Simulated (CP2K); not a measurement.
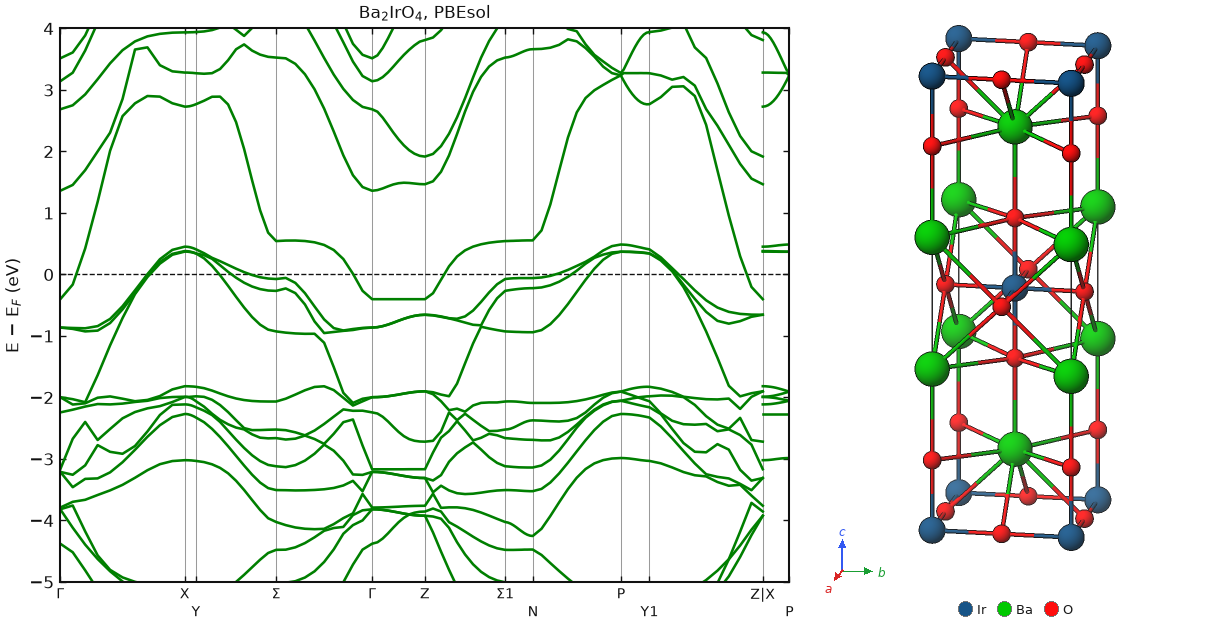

Band structure, beside the structure. Energies are counted from the Fermi level.

The material is Ba$_{2}$IrO$_{4}$, space group I4/mmm, 7 atoms in the primitive cell; a = 4.033 Å, c = 13.437 Å (tetragonal axes).

Level of theory: PBEsol, POTENTIAL_UZH Ir GTH-PBE-q17, Ba GTH-PBE-q10, O GTH-PBE-q6; TZVP-MOLOPT-PBE-GTH basis, no spin polarisation, no spin-orbit coupling, 9×9×9 k mesh, Fermi-Dirac smearing of 0.026 eV; code CP2K.

> Is there a gap at the Fermi level?

A metal: 4 bands cross the Fermi level along this path.

> Which levels at Γ lie nearest to the Fermi level?

At Γ the nearest levels lie 0.41 eV below and 1.36 eV above the Fermi level.

The potentials were made for another functional. The basis of atomic orbitals isn't converged, which shifts gaps and empty levels. An odd number of electrons without spin polarisation forces a metal. Spin-orbit coupling is left out, which matters for Ir. The cell is at −4 GPa in this functional. The cell is a database's computed one. Bands are joined in order of energy, so crossings between the computed points show as kinks or gaps. In reduced coordinates of the cell that was run, X is (−0.5, 0.5, 0), Y is (−0.5, 0.5, −0.045), Σ is (−0.273, 0.273, −0.273), Z is (0.5, 0.5, −0.5), Σ1 is (0.273, 0.727, −0.727), N is (0, 0.5, −0.5), P is (−0.25, 0.75, −0.25) and Y1 is (0.045, 0.955, −0.5).

Run time: the PBEsol band structure behind this (7 atoms in its input) took 3.3 min (wall time) on 3 MPI ranks of Arm Neoverse V2. Command: `OMP_NUM_THREADS=1 mpirun -n 3 cp2k.psmp -i ba2iro4_bands.inp -o ba2iro4_bands.out`. The host was shared, so the time is rough.
